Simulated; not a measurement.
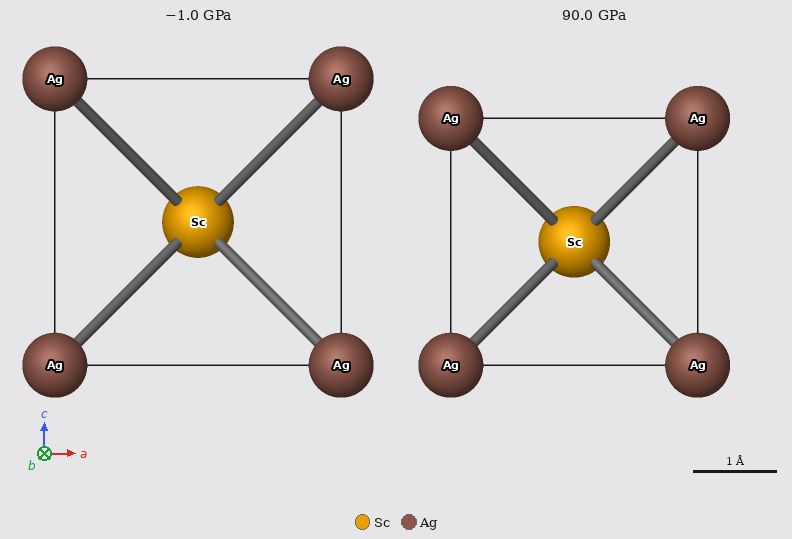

A crystal of ScAg (set up in Pm-3m), relaxed (cell and atoms) at several target pressures. The picture shows the first and the last member. A ball-and-stick model of the cell of the calculation, seen along the b axis.

Computed with an electronic-structure code: DFT PBE, scalar-relativistic, plane waves, PAW. Set-up: plane-wave cutoff 420 eV; k-point mesh 12 × 12 × 12 at −1.0 to 12.0, 14 × 14 × 14 at 25.0 to 90.0 GPa; occupations gaussian; smearing width 0.1 eV; no spin polarisation; cell and atoms relaxed; force threshold 0.008 eV/Å.

```json
{"pressure (GPa)": "−1.0", "volume (Å³/atom)": "20.559", "a (Å)": "3.452"}
{"pressure (GPa)": "0.0", "volume (Å³/atom)": "20.302", "a (Å)": "3.437"}
{"pressure (GPa)": "1.0", "volume (Å³/atom)": "20.060", "a (Å)": "3.423"}
{"pressure (GPa)": "4.0", "volume (Å³/atom)": "19.420", "a (Å)": "3.387"}
{"pressure (GPa)": "12.0", "volume (Å³/atom)": "?", "a (Å)": "?"}
{"pressure (GPa)": "25.0", "volume (Å³/atom)": "16.652", "a (Å)": "3.217"}
{"pressure (GPa)": "50.0", "volume (Å³/atom)": "14.863", "a (Å)": "3.098"}
{"pressure (GPa)": "90.0", "volume (Å³/atom)": "13.167", "a (Å)": "2.975"}
```

**One row is withheld. What does the calculation give there?**

Murnaghan's form V = V₀(1 + B′P/B₀)^(−1/B′), with V₀ = 20.302 Å³ from the row at zero pressure, fits the other rows with B₀ = 85.8 GPa and B′ = 3.64 (largest miss 0.026 Å³). At 12.0 GPa it gives 20.302 × (1 + 3.64 × 12.0/85.8)^(−1/3.64) = 18.132 Å³ per atom. The calculation gives 18.119 Å³/atom (a = 3.309 Å). The estimate is 0.013 Å³/atom too high. From the first member to the last: Sc–Sc 3.452 → 2.975 Å, Ag–Sc 2.989 → 2.577 Å.

The whole series:

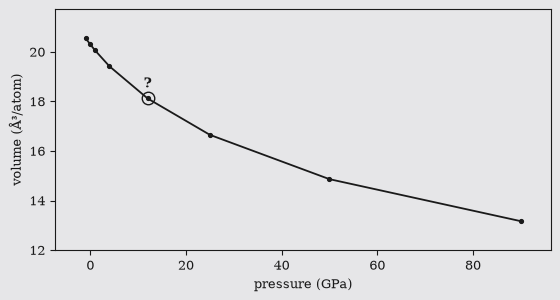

Run times: 8 of the runs behind this (inputs of 2 atoms) needed 14 to 24 s of wall time each (median 16 s), on one thread of Arm Neoverse V1 (where recorded). Of these: PBE cell relaxation, 18 s. Some hosts were shared with other jobs. The program was a development build.
